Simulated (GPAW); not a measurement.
# YN (Fm-3m) in GPAW: notebook

One crystal, YN, is run at these levels: LDA, AM05, PBEsol, PBE; tasks: G0W0 quasiparticle levels.

All numbers are computed with GPAW 26.7.0; they aren't measurements. Logs are shortened: lines on timing, memory, paths and dates and some standing lists are left out, and cuts for length are marked. The log counts tension as positive stress, the text compression.

## Step 1: The structure

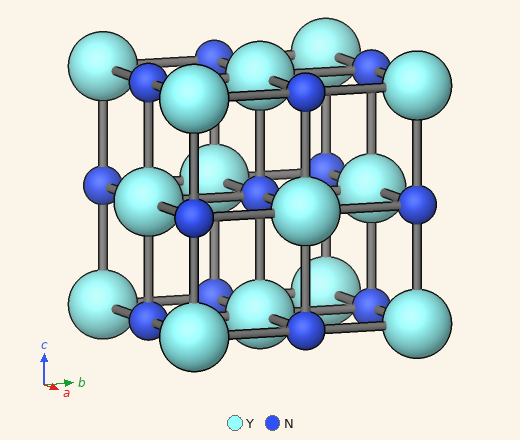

The structure, seen slightly off an axis (yttrium teal, nitrogen blue).

## Step 2: G0W0 quasiparticle levels, LDA

Contents of run.py:

```python
import json
import numpy as np
from ase import Atoms
from ase.dft.bandgap import bandgap
from ase.io import write
from gpaw import GPAW, PW
from gpaw.response.g0w0 import G0W0

atoms = Atoms(['Y', 'N'],
              cell=[[0.0, 2.4385, 2.4385],
                    [2.4385, 0.0, 2.4385],
                    [2.4385, 2.4385, 0.0]],
              scaled_positions=[[0.0, 0.0, 0.0],
                                [0.5, 0.5, 0.5]],
              pbc=True)

calc = GPAW(mode=PW(600),
            xc='LDA',
            kpts={'size': (4, 4, 4), 'gamma': True},
            occupations={'name': 'fermi-dirac', 'width': 0.001},
            nbands=18,
            convergence={'density': 1e-06},
            maxiter=150,
            txt='gpaw.txt')
atoms.calc = calc
energy = atoms.get_potential_energy()
calc.write('gs.gpw')
write('result.traj', atoms)
print(f'Energy: {energy:.6f} eV')
print('Fermi level:', round(calc.get_fermi_level(), 4), 'eV')
print(f'Gap: {bandgap(calc)[0]:.4f} eV, direct: {bandgap(calc, direct=True)[0]:.4f} eV')

calc.diagonalize_full_hamiltonian(nbands=69)
calc.write('full.gpw', mode='all')

ibz = calc.get_ibz_k_points()
gap, vbm, cbm = bandgap(calc, output=None)
gap, direct, _ = bandgap(calc, direct=True, output=None)
gamma = int(np.abs(ibz).sum(1).argmin())
kpts = sorted({gamma, vbm[1], cbm[1], direct[1]})
gw = G0W0(calc='full.gpw',
          filename='gw',
          ecut=100,
          ecut_extrapolation=True,
          relbands=(-2, 2),
          kpts=kpts,
          integrate_gamma='WS',
          ppa=True)
gw.calculate()
results = {mode: {key: np.asarray(r[key]).tolist() for key in ['f', 'eps', 'vxc', 'exx', 'sigma', 'Z', 'qp', 'sigma_eskn']}
           for mode, r in gw.all_results.items()}
json.dump({'kpts': ibz[kpts].tolist(), 'results': results}, open('gw.json', 'w'))
for mode, r in results.items():
    f, qp = np.array(r['f']), np.array(r['qp'])
    print(mode, 'quasiparticle energies (eV):')
    print(qp.round(3))
    print(mode, 'gap:', round(qp[f < 0.5].min() - qp[f > 0.5].max(), 4), 'eV')
```

Potentials or basis: the program's PAW data sets (release 1.2.1) made for this functional, pw.

Started as:

```bash
> OMP_NUM_THREADS=1 python run.py
```

gpaw.txt:

```text
__  _  _
 | _ |_)|_||  |
 |__||  | ||/\| - 26.7.0

Input parameters:
  mode=PW(ecut=600.0),
  convergence={'density': 1e-06},
  kpts=MonkhorstPack(size=(4, 4, 4), gamma=True),
  maxiter=150,
  nbands=18,
  occupations=Occupations(name='fermi-dirac', width=0.001),
  xc=XC(name='LDA')

Diagonalizing LCAO Hamiltonian
Converting LCAO to pw mode

               N

       Y

Atoms  # Å, Bohr magnetons
|   | symbol |        x |        y |        z |    initial magnetic moments |
|---|--------|----------|----------|----------|-----------------------------|
| 0 |      Y | 0.000000 | 0.000000 | 0.000000 | ( 0.0000,  0.0000,  0.0000) |
| 1 |      N | 2.438500 | 2.438500 | 2.438500 | ( 0.0000,  0.0000,  0.0000) |

Unit cell  # Å
| periodic |        x |        y |        z |  lengths |    angles |
|----------|----------|----------|----------|----------|-----------|
|      yes | 0.000000 | 2.438500 | 2.438500 | 3.448560 | 60.000000 |
|      yes | 2.438500 | 0.000000 | 2.438500 | 3.448560 | 60.000000 |
|      yes | 2.438500 | 2.438500 | 0.000000 | 3.448560 | 60.000000 |

Number of symmetries: 48
Symmetry operations  # r_c * U_cc + t_c -> r_c
|    | kind |            matrix            |
|----|------|------------------------------|
|  0 |  σ   |  1, 0, 0,  1, 0,-1,  1,-1, 0 |
|  1 |  C2  |  1, 0, 0,  1,-1, 0,  1, 0,-1 |
|  2 |  E   |  1, 0, 0,  0, 1, 0,  0, 0, 1 |
|  3 |  σ   |  1, 0, 0,  0, 0, 1,  0, 1, 0 |
|  4 |  C4  |  1, 0,-1,  1, 0, 0,  1,-1, 0 |
|  5 |  S6  |  1, 0,-1,  1,-1, 0,  1, 0, 0 |
|  6 |  σ   |  1, 0,-1,  0, 1,-1,  0, 0,-1 |
|  7 |  C3  |  1, 0,-1,  0, 0,-1,  0, 1,-1 |
|  8 |  S6  |  1,-1, 0,  1, 0, 0,  1, 0,-1 |
|  9 |  C4  |  1,-1, 0,  1, 0,-1,  1, 0, 0 |
| 10 |  C3  |  1,-1, 0,  0,-1, 1,  0,-1, 0 |
| 11 |  σ   |  1,-1, 0,  0,-1, 0,  0,-1, 1 |
| 12 |  σ   |  0, 1, 0,  1, 0, 0,  0, 0, 1 |
| 13 |  C4  |  0, 1, 0,  0, 1,-1, -1, 1, 0 |
| 14 |  C3  |  0, 1, 0,  0, 0, 1,  1, 0, 0 |
| 15 |  S6  |  0, 1, 0, -1, 1, 0,  0, 1,-1 |
| 16 |  C2  |  0, 1,-1,  1, 0,-1,  0, 0,-1 |
| 17 |  σ   |  0, 1,-1,  0, 1, 0, -1, 1, 0 |
| 18 |  S4  |  0, 1,-1,  0, 0,-1,  1, 0,-1 |
| 19 |  C4  |  0, 1,-1, -1, 1, 0,  0, 1, 0 |
| 20 |  C3  |  0, 0, 1,  1, 0, 0,  0, 1, 0 |
| 21 |  σ   |  0, 0, 1,  0, 1, 0,  1, 0, 0 |
| 22 |  S6  |  0, 0, 1,  0,-1, 1, -1, 0, 1 |
| 23 |  C4  |  0, 0, 1, -1, 0, 1,  0,-1, 1 |
| 24 |  S4  |  0, 0,-1,  1, 0,-1,  0, 1,-1 |
| 25 |  C3  |  0, 0,-1,  0, 1,-1,  1, 0,-1 |
| 26 |  C2  |  0, 0,-1,  0,-1, 0, -1, 0, 0 |
| 27 |  S6  |  0, 0,-1, -1, 0, 0,  0,-1, 0 |
| 28 |  S4  |  0,-1, 1,  1,-1, 0,  0,-1, 0 |
| 29 |  C4  |  0,-1, 1,  0, 0, 1, -1, 0, 1 |
| 30 |  C2  |  0,-1, 1,  0,-1, 0,  1,-1, 0 |
| 31 |  σ   |  0,-1, 1, -1, 0, 1,  0, 0, 1 |
| 32 |  C3  |  0,-1, 0,  1,-1, 0,  0,-1, 1 |
| 33 |  S6  |  0,-1, 0,  0, 0,-1, -1, 0, 0 |
| 34 |  S4  |  0,-1, 0,  0,-1, 1,  1,-1, 0 |
| 35 |  C2  |  0,-1, 0, -1, 0, 0,  0, 0,-1 |
| 36 |  C2  | -1, 1, 0,  0, 1, 0,  0, 1,-1 |
| 37 |  S6  | -1, 1, 0,  0, 1,-1,  0, 1, 0 |
| 38 |  S4  | -1, 1, 0, -1, 0, 1, -1, 0, 0 |
| 39 |  C3  | -1, 1, 0, -1, 0, 0, -1, 0, 1 |
| 40 |  S6  | -1, 0, 1,  0, 0, 1,  0,-1, 1 |
| 41 |  C2  | -1, 0, 1,  0,-1, 1,  0, 0, 1 |
| 42 |  C3  | -1, 0, 1, -1, 1, 0, -1, 0, 0 |
| 43 |  S4  | -1, 0, 1, -1, 0, 0, -1, 1, 0 |
| 44 |  C2  | -1, 0, 0,  0, 0,-1,  0,-1, 0 |
| 45 |  i   | -1, 0, 0,  0,-1, 0,  0, 0,-1 |
| 46 |  σ   | -1, 0, 0, -1, 1, 0, -1, 0, 1 |
| 47 |  C2  | -1, 0, 0, -1, 0, 1, -1, 1, 0 |

BZ-sampling:
  Number of BZ points: 64
  Number of IBZ points: 8

  Monkhorst-Pack size: [4, 4, 4]
  Monkhorst-Pack shift: [0.125, 0.125, 0.125]

K-points  # in reciprocal-cell coordinates
|   |                                coordinates |     weight |
|---|--------------------------------------------|------------|
| 0 | (  0.00000000,   0.00000000,   0.00000000) | 0.01562500 |
| 1 | (  0.25000000,   0.25000000,   0.00000000) | 0.09375000 |
| 2 | (  0.25000000,   0.25000000,   0.25000000) | 0.12500000 |
| 3 | (  0.50000000,   0.25000000,  -0.25000000) | 0.09375000 |
| 4 | (  0.50000000,   0.25000000,   0.25000000) | 0.18750000 |
| 5 | (  0.50000000,   0.50000000,   0.00000000) | 0.04687500 |
| 6 | (  0.50000000,   0.50000000,   0.25000000) | 0.37500000 |
| 7 | (  0.50000000,   0.50000000,   0.50000000) | 0.06250000 |

Plane wave coefficients: 982
Cutoff: 600.0 eV

Spin-components: 1 (collinear spins)
Bands:           18
Projectors:      11
Spin-degeneracy: 2
Datatype:        complex128

Parallelization:
  kpt:    1
  domain: 1
  band:   1

Density:
  Valence electrons: 16.0
  Components: 1
  Grid points: [20 20 20]
  Charge: 0.0  # |e|

Potential:
  Grid points: [20 20 20]

species:
  Y:
    name:    Yttrium
    Z:       39.0
    valence: 11
    core:    28
    charge:  0.0  # [|e|]
    compensation charges:
      type: gauss
      rc: 0.40  # [Å]
      lmax: 2
    cutoffs:
      filter: 2.39  # [Å]
      core: 1.70  # [Å]
    projectors
    | kind |    occ | energy [eV] | rcut [Å] |
    |------|--------|-------------|----------|
    |   4s |  2.000 |     -47.976 |    1.328 |
    |   5s |  2.000 |      -4.228 |    1.328 |
    |   4p |  6.000 |     -27.951 |    1.318 |
    |   5p |  0.000 |      -1.496 |    1.318 |
    |   4d |  1.000 |      -2.645 |    1.286 |
    |    d |        |      24.567 |    1.286 |

    Using partial waves for Y as LCAO basis

  N:
    name:    Nitrogen
    Z:       7.0
    valence: 5
    core:    2
    charge:  0.0  # [|e|]
    compensation charges:
      type: gauss
      rc: 0.18  # [Å]
      lmax: 2
    cutoffs:
      filter: 1.11  # [Å]
      core: 0.96  # [Å]
    projectors
    | kind |    occ | energy [eV] | rcut [Å] |
    |------|--------|-------------|----------|
    |   2s |  2.000 |     -18.420 |    0.603 |
    |   2p |  3.000 |      -7.237 |    0.529 |
    |    s |        |       8.791 |    0.603 |
    |    p |        |      19.974 |    0.529 |
    |    d |        |       0.000 |    0.577 |

    Using partial waves for N as LCAO basis

Reference energy: -93458.760867  # eV

eigensolver:
  PPCG
  Converge bands: occupied
  niter=2

density mixing:
  MSR1-Mixer
  Pratt-step length: 0.05
  Maximum mixing coefficient: 0.75
  Old densities: 10
  SVD Regularization: 0.005
  Good broyden scale: 1.0
  Trust region scale: 1.0
  Backstep threshold: 4.0
  History deletion threshold: 6.0
  Fourier metric: weight=20.0, sigma=0.015

occupation numbers:
  Fermi-Dirac:
    width: 0.0010  # eV

poisson solver:
  ecut: 4800.0  # eV

xc functional:
  name: None

convergence criteria:
- Maximum integral of absolute [dens]ity change: 1e-06 electrons / valence electron
- Maximum [total energy] change in last 3 cyles: 0.0005 eV / valence electron
- Maximum integral of absolute [eigenst]ate change: 4e-08 eV^2 / valence electron
maximum number of iterations: 150

SCF iterations
|iter     | |      energy | eigst |  dens |
|---------|-|-------------|-------|-------|
|iter:   1| |  -20.131502 | -0.29 |       |
|iter:   2| |  -19.455729 | -2.17 | -0.82 |
|iter:   3| |  -18.060218 | -1.29 | -0.88 |
|iter:   4| |  -18.049755 | -2.51 | -1.50 |
|iter:   5| |  -18.082324 | -2.65 | -1.61 |
|iter:   6| |  -18.035382 | -2.85 | -1.57 |
|iter:   7| |  -18.033355 | -4.12 | -2.27 |
|iter:   8| |  -18.033335c| -5.36 | -3.28 |
|iter:   9| |  -18.033337c| -6.98 | -3.82 |
|iter:  10| |  -18.033336c| -7.98c| -4.10 |
|iter:  11| |  -18.033336c| -8.54c| -5.04 |
|iter:  12| |  -18.033336c| -9.12c| -6.09c|

Converged in 12 steps
Energy contributions relative to reference atoms: (reference = -93458.760867)

Energy contributions:
  Kinetic:          11.504328
  Coulomb:         -11.638807
  Zero:             -0.289793
  External:          0.000000
  Xc:              -17.609062
  Entropy:          -0.000002
  Spinorbit:         0.000000
  ----------------------------
  Free energy:     -18.033337
  Extrapolated:    -18.033336

dipole moment: (-18.180329, -18.180329, -18.180329)  # |e|*Ang

Fermi level: 8.278
Eigenvalues  # (at kpt = [0.000, 0.000, 0.000])
| band index |      eig [eV] | occ [0-2] |
|------------|---------------|-----------|
|          0 |       -32.446 |     2.000 |
|          1 |       -12.145 |     2.000 |
|          2 |       -12.145 |     2.000 |
|          3 |       -12.145 |     2.000 |
|          4 |        -4.467 |     2.000 |
|          5 |         8.271 |     1.996 |
[... 8 lines left out ...]
|         14 |        19.009 |     0.000 |
|         15 |        31.708 |     0.000 |
|        ... |               |           |
|         17 |        31.708 |     0.000 |

Gap: 0.013 eV
Transition (v -> c):
  (s=0, k=0, n=7, [0.00, 0.00, 0.00]) -> (s=0, k=5, n=8, [0.50, 0.50, 0.00])
Direct/indirect transitions are different
Direct gap: 0.412 eV
Transition at: (s=0, k=5, n=7, [0.50, 0.50, 0.00])
# Writing to gs.gpw (mode='')

Matrix size: 982x982
# Writing to full.gpw (mode='all')
```

Wall time 65 s (1 thread of AMD EPYC 7R43 (Zen 3), shared host); peak memory 0.34 GiB.

Results:

| Quantity | Value |
| --- | --- |
| Free energy | -18.0333 eV |
| Band gap on the k mesh | 0.01 eV, indirect (least direct gap 0.41 eV) |
| Quasiparticle gap | 0.73 eV |
| Least direct quasiparticle gap | 1.17 eV |

Caveat: the k mesh is coarse (spacing up to 0.56 Å⁻¹), so the values aren't converged; the quasiparticle gap is taken among the few k points that were corrected; the long-wavelength limit can be off by several per cent where d states take part.

(Continued in part 2 of 3.)
